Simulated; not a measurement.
Run report: Ta5N6, band-structure calculation (part 1 of 2)

System: Ta5N6 (P6₃/mcm, 22 atoms in the cell).
Method: DFT r2SCAN, scalar-relativistic, plane waves, PAW, no spin polarisation.

The structure derives from an entry of the Crystallography Open Database. Figures and captions count atoms from 1; the log counts them from 0 in places.

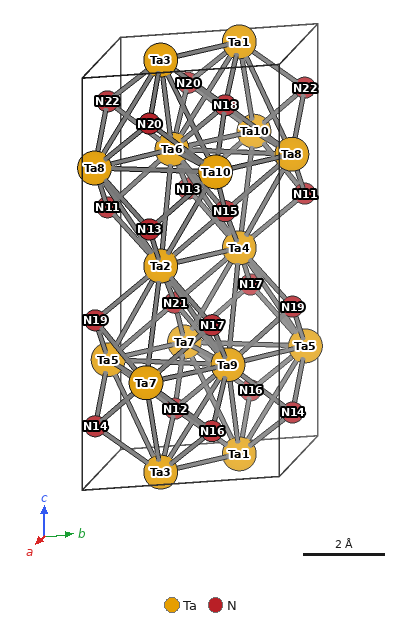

**Figure 1.** The structure as given in the input (ball-and-stick view of the cell of the calculation, seen slightly off an axis; atoms are numbered from 1 in the order of the input). An atom can appear more than once, as a periodic image. Near neighbours in the periodic cell (some may lie outside the picture): Ta has 6 N at 2.13 Å and 9 Ta at 2.99 to 3.14 Å; Ta has 6 N at 2.19 Å and 10 Ta at 2.91 to 3.14 Å; N has 5 Ta at 2.13 to 2.19 Å.

## Summary

| quantity | value |
| --- | --- |
| outcome | converged |
| space group (tolerance 0.01 Å) | P6₃/mcm (193) |
| electrons treated | 190 |
| free energy | −104089.7658 eV |
| Fermi energy | 18.950 eV |
| gap on the k-point mesh | none (metallic) |
| pressure | 0.01 GPa |
| largest force (length of the vector) | 0.001 eV/Å |
| hardware | 4 threads of Intel Xeon (Granite Rapids), 32 GiB of memory available, shared host |
| wall time | 2 min (CPU time 7.8 min) |
| peak memory | 4.5 GiB |

## Remarks

Spin–orbit coupling is left out, which matters for Ta.

## Input
```yaml
crystal:
  lattice:
    - [5.1851684208, 0.0, 0.0]
    - [-2.5925842104, 4.4904875753, 0.0]
    - [0.0, 0.0, 10.420525933]
  atoms:
    - { symbol: Ta, position: [0.3333333333, 0.6666666667, 0.0] }
    - { symbol: Ta, position: [0.6666666667, 0.3333333333, 0.5] }
    - { symbol: Ta, position: [0.6666666667, 0.3333333333, 0.0] }
    - { symbol: Ta, position: [0.3333333333, 0.6666666667, 0.5] }
    - { symbol: Ta, position: [0.3239557149, 0.0, 0.25] }
    - { symbol: Ta, position: [0.3239557149, 0.3239557149, 0.75] }
    - { symbol: Ta, position: [0.0, 0.3239557149, 0.25] }
    - { symbol: Ta, position: [0.6760442851, 0.0, 0.75] }
    - { symbol: Ta, position: [0.6760442851, 0.6760442851, 0.25] }
    - { symbol: Ta, position: [0.0, 0.6760442851, 0.75] }
    - { symbol: "N", position: [0.3413810648, 0.0, 0.6215085478] }
    - { symbol: "N", position: [0.3413810648, 0.3413810648, 0.1215085478] }
    - { symbol: "N", position: [0.0, 0.3413810648, 0.6215085478] }
    - { symbol: "N", position: [0.6586189352, 0.0, 0.1215085478] }
    - { symbol: "N", position: [0.6586189352, 0.6586189352, 0.6215085478] }
    - { symbol: "N", position: [0.0, 0.6586189352, 0.1215085478] }
    - { symbol: "N", position: [0.0, 0.6586189352, 0.3784914522] }
    - { symbol: "N", position: [0.6586189352, 0.6586189352, 0.8784914522] }
    - { symbol: "N", position: [0.6586189352, 0.0, 0.3784914522] }
    - { symbol: "N", position: [0.0, 0.3413810648, 0.8784914522] }
    - { symbol: "N", position: [0.3413810648, 0.3413810648, 0.3784914522] }
    - { symbol: "N", position: [0.3413810648, 0.0, 0.8784914522] }
basis:
  ecutwfc: 500
kpoints:
  mp_grid: { grid: [12, 12, 4] }
  band_path:
    path:
      - [[0.0, 0.0, 0.0], [0.5, 0.0, 0.0], [0.33333333, 0.33333333, 0.0], [0.0, 0.0, 0.0], [0.0, 0.0, 0.5], [0.5, 0.0, 0.5], [0.33333333, 0.33333333, 0.5], [0.0, 0.0, 0.5]]
      - [[0.5, 0.0, 0.5], [0.5, 0.0, 0.0]]
      - [[0.33333333, 0.33333333, 0.5], [0.33333333, 0.33333333, 0.0]]
    npoints: 10
hamiltonian:
  xc: r2scan
scf:
  occupations: { method: gaussian, width: 0.1 }
  n_extra_bands: 55
output:
  forces: true
  stress: true
  eigenvalues: true
  populations: true
  dos: { projected: true, de: 0.02, nscf_kmesh: { grid: [18, 18, 6] } }
  bader: false
  write_density: true
  write_potential: true
  elf: true
  volumetric_format: npy
```

Run as:
```bash
dft run input.yaml --threads 4 --pin off --max-ram 10240MiB --backend cpu --events-out ev --progress --plain --runs-dir out
```

## The program's output
```
scf.n_extra_bands = 55 over 95 filled bands (N_el = 190.0): the run solves 150 bands
Engine: dft, x86_64-unknown-linux-gnu
Pseudopotentials: kind: paw
Pseudopotential: Ta, paw, valence charge 13, recommended cutoff 500 eV (meta_gga), Ta.paw
Pseudopotential: N, paw, valence charge 5, recommended cutoff 500 eV (meta_gga), N.paw
Functional definition: r2SCAN
  parameter k0 = 0.174
  parameter k1 = 0.065
  parameter a1 = 4.9479
  exchange = r2scan_x(k0 = k0, k1 = k1, a1 = a1)
  correlation = r2scan_c
Crystal: 22 atoms, lattice volume = 242.631 Å³
Basis set: ecut = 500 eV, 6145 PW (Γ), exchange–correlation on 160×160×320 points (64 copies of the dense FFT grid, shifted against one another)
Bands: 150, of which v1, the nominal top of the filled ones, is band 95 counted from 1 (94 counted from 0)
Symmetry: 24 space group operations
Space group: P63/mcm (ITA 193), of the structure as read, at distance tolerance 6.2e-5 Å
k-points: 57 of 576
Non-local potential: Ta, projectors of the file, l = 0: 3, l = 1: 2, l = 2: 2, l = 3: 1
Non-local potential: N, projectors of the file, l = 0: 2, l = 1: 2, l = 2: 1
PAW form: soft (Blöchl's): semilocal exchange-correlation on the pseudo side does not see the compensation charge
PAW frozen core: Ta, regenerated for the run's functional (the file was generated under x = pbe(κ = 0.804, μ = 0.2195149727645171), c = pbe(β = 0.06672455060314922))
PAW frozen core: N, regenerated for the run's functional (the file was generated under x = pbe(κ = 0.804, μ = 0.2195149727645171), c = pbe(β = 0.06672455060314922))
PAW one-centre angular grid: Ta, 590 points (default); XC on 160 Gauss nodes
PAW one-centre angular grid: N, 302 points (default); XC on 160 Gauss nodes
Initial density: superposition of atomic densities (neutral atoms: chi_scale 0, normalization atom), corrected by the library's trained network
Initial wavefunctions: pseudopotential atomic-orbital guess
Functional: x = r2scan, c = r2scan; τ floored in thin density (d = 2e-4 eV/Å³)
SCF iter   1: F=—  HF=-104089.149388 eV  |F-HF|=—  |Δ(HF+E_count)|=         —  Δρ=1.44e-2  dr2=1.12e0  dr2_τ=1.52e0  ethr=1.77e-3  ⟨swp⟩=6.4  Hψ=34986  notcnv=0  defer=1327
preconditioner: auto → LDOS  [metal: Δε(μ)=0.007 eV  Ē_g=13.131 eV  σ=0.100 eV  W_gap=0.04  n_scr=68 (ndim 8)  ℏωp=25.0 eV  f_vac=0.017  D(μ)=7.58/eV (n_scr^D=48)  β→1.0]
SCF iter   2: F=—  HF=-104089.796432 eV  |F-HF|=—  |Δ(HF+E_count)|=   6.47e-1  Δρ=8.14e-3  dr2=1.99e-1  dr2_τ=3.75e-2  ethr=5.90e-4  ⟨swp⟩=2.2  Hψ=12867  notcnv=0  defer=2656
SCF iter   3: F=—  HF=-104089.776042 eV  |F-HF|=—  |Δ(HF+E_count)|=   2.04e-2  Δρ=4.05e-3  dr2=7.37e-2  dr2_τ=1.10e-2  ethr=1.05e-4  ⟨swp⟩=2.0  Hψ=9477  notcnv=0  defer=2656
SCF iter   4: F=—  HF=-104089.766099 eV  |F-HF|=—  |Δ(HF+E_count)|=   9.94e-3  Δρ=8.65e-4  dr2=4.11e-3  dr2_τ=8.24e-5  ethr=3.88e-5  ⟨swp⟩=2.0  Hψ=8331  notcnv=0  defer=2656
SCF iter   5: F=—  HF=-104089.765671 eV  |F-HF|=—  |Δ(HF+E_count)|=   4.29e-4  Δρ=2.87e-4  dr2=2.53e-4  dr2_τ=2.02e-5  ethr=2.16e-6  ⟨swp⟩=1.9  Hψ=8452  notcnv=0  defer=2652
SCF iter   6: F=—  HF=-104089.765694 eV  |F-HF|=—  |Δ(HF+E_count)|=   2.38e-5  Δρ=6.69e-5  dr2=1.87e-5  dr2_τ=9.79e-7  ethr=1.33e-7  ⟨swp⟩=2.0  Hψ=9063  notcnv=0  defer=2652
SCF iter   7: F=—  HF=-104089.765789 eV  |F-HF|=—  |Δ(HF+E_count)|=   9.46e-5  Δρ=2.23e-5  dr2=1.40e-6  dr2_τ=1.07e-7  ethr=9.83e-9  ⟨swp⟩=2.7  Hψ=13757  notcnv=0  defer=2652
SCF iter   8: F=-104089.765789 eV  HF=-104089.765789 eV  |F-HF|=6.30e-8  |Δ(HF+E_count)|=   2.86e-7  Δρ=5.16e-6  dr2=4.66e-8  dr2_τ=4.33e-9  ethr=5.26e-11  ⟨swp⟩=16.5  Hψ=74284  notcnv=0
SCF 1 converged in 8 iterations: F = -104089.765789 eV  dr2 = 4.66e-8
  greatest PAW one-centre occupation: 0.998 electrons in one spin orbital (limit 2), on the Ta atom at site 8 (counted from 0), in its partial waves of l = 0
NSCF: frozen V_eff on 93 k-points
NSCF: frozen V_eff on 148 k-points
SCF converged after 8 iterations
Free energy (F): -104089.765789 eV
Harris-Foulkes:  -104089.765789 eV  (|F-HF|=6.30e-8)
Internal energy: -104089.725739 eV  (E = F + TS)
E sigma→0 (E₀):  -104089.745764 eV
Entropy (-TS):   -0.040050 eV (-1.820 meV/atom)
Fermi energy:    18.950361 eV
--- Per-component energies (eV) ---
  E_band       = -960.528609
  E_kinetic    = 5271.742279
  E_local      = -7819.878660  (includes V_loc(G=0)·N_el)
  E_nonlocal   = 685.784819
  E_hartree    = 2714.685512
  E_xc         = -2775.066121
  E_vxc        = -3251.563805  (∫ρ·V_xc dr)
  E_paw        = -85779.046567  (= ΣΔE_a)
  E_vpaw       = -1444.455270  (= ΣTr[D̂ρ^β])
  E_aug_tail   = 0.001087  (compensation charges beyond the density's cutoff)
  E_vtau       = 168.466142  (kinetic-family band-sum trace: ∫τ·v_τ [+ j·A + Jᵃ·Aᵃ] dr)
  E_ewald      = -16380.030511
  E_core_change = -7.917578  (= ΣΔE_core)
  E_smearing   = -0.040050  (= −TS)
  E_closure    = 0.000000  (closes the sum)
  Σ components = -104089.765789   (vs F -104089.765789, Δ=0.00e0)
--- Forces (eV/Å), atoms counted from 1 ---
  atom   1  Ta     0.00000000    -0.00000000     0.00000000
  atom   2  Ta     0.00000000     0.00000000     0.00000000
  atom   3  Ta     0.00000000     0.00000000    -0.00000000
  atom   4  Ta     0.00000000    -0.00000000    -0.00000000
  atom   5  Ta    -0.00070684     0.00000000    -0.00000000
  atom   6  Ta    -0.00035342    -0.00061214     0.00000000
  atom   7  Ta     0.00035342    -0.00061214    -0.00000000
  atom   8  Ta     0.00070684    -0.00000000     0.00000000
  atom   9  Ta     0.00035342     0.00061214    -0.00000000
  atom  10  Ta    -0.00035342     0.00061214     0.00000000
  atom  11  N     -0.00054829     0.00000000    -0.00074431
  atom  12  N     -0.00027415    -0.00047484    -0.00074431
  atom  13  N      0.00027415    -0.00047484    -0.00074431
  atom  14  N      0.00054829    -0.00000000    -0.00074431
  atom  15  N      0.00027415     0.00047484    -0.00074431
  atom  16  N     -0.00027415     0.00047484    -0.00074431
  atom  17  N     -0.00027415     0.00047484     0.00074431
  atom  18  N      0.00027415     0.00047484     0.00074431
  atom  19  N      0.00054829    -0.00000000     0.00074431
  atom  20  N      0.00027415    -0.00047484     0.00074431
  atom  21  N     -0.00027415    -0.00047484     0.00074431
  atom  22  N     -0.00054829     0.00000000     0.00074431
  max |Σ_I F_I| component: 4.23e-17 eV/Å
--- Stress (GPa, compression-positive) ---
        0.008625       0.000000      -0.000000
        0.000000       0.008625       0.000000
       -0.000000       0.000000       0.017275
  P = ⅓ Tr σ = 0.0115 GPa (0.115 kbar)
--- Band table (eV; the first three rows and the last of 57) ---
  k-point 0: bands = ["-52.8480", "-52.8475", "-52.7990", "-52.7990", "-52.0341", "-52.0335", "-51.9585", "-51.9585", "-51.9585", "-51.9585", "-19.0304", "-18.9802", "-18.9802", "-18.9759", "-18.9759", "-18.9192", "-18.7989", "-18.7396", "-18.5519", "-18.5519", "-18.5510", "-18.5510", "-18.2073", "-18.2073", "-18.2012", "-18.2012", "-18.1578", "-18.1470", "-18.1229", "-18.0846", "-18.0180", "-18.0027", "-17.9185", "-17.9185", "-17.9087", "-17.9087", "-17.5146", "-17.5146", "-17.5143", "-17.5143", "-0.3177", "0.8406", "1.1312", "1.6321", "1.6321", "1.8450", "1.8450", "2.1120", "2.1120", "2.2966", "2.2966", "2.7103", "8.9918", "9.7749", "10.6158", "10.6158", "10.9780", "11.0146", "11.3760", "11.3760", "11.3914", "11.3954", "11.7364", "11.7364", "11.7959", "11.8472", "11.8472", "12.1608", "12.1743", "12.1743", "12.4155", "12.4155", "12.7521", "12.9398", "13.0171", "13.0171", "13.0361", "13.0361", "13.7325", "13.7325", "13.8755", "13.9343", "13.9343", "14.9513", "14.9513", "15.0749", "15.0749", "16.0242", "16.9194", "17.9422", "17.9990", "18.0931", "18.2432", "18.2432", "18.3972", "19.0408", "19.7990", "19.7990", "19.9548", "19.9563", "19.9563", "20.2027", "20.8106", "20.8382", "20.8382", "20.9318", "20.9318", "20.9351", "20.9351", "21.0298", "21.0298", "21.1654", "21.1654", "21.5482", "21.5601", "21.5601", "22.3292", "22.3344", "22.3542", "22.3542", "23.2649", "23.4848", "23.7206", "23.7206", "23.9991", "23.9991", "24.1021", "24.1021", "24.2936", "24.2936", "24.4267", "24.5317", "25.1046", "25.1046", "25.7510", "25.9366", "25.9366", "26.3234", "26.3849", "26.3849", "26.6297", "26.6297", "28.4572", "29.4121", "29.4121", "29.4583", "30.1258", "30.1258", "30.5179", "30.5179"]
```
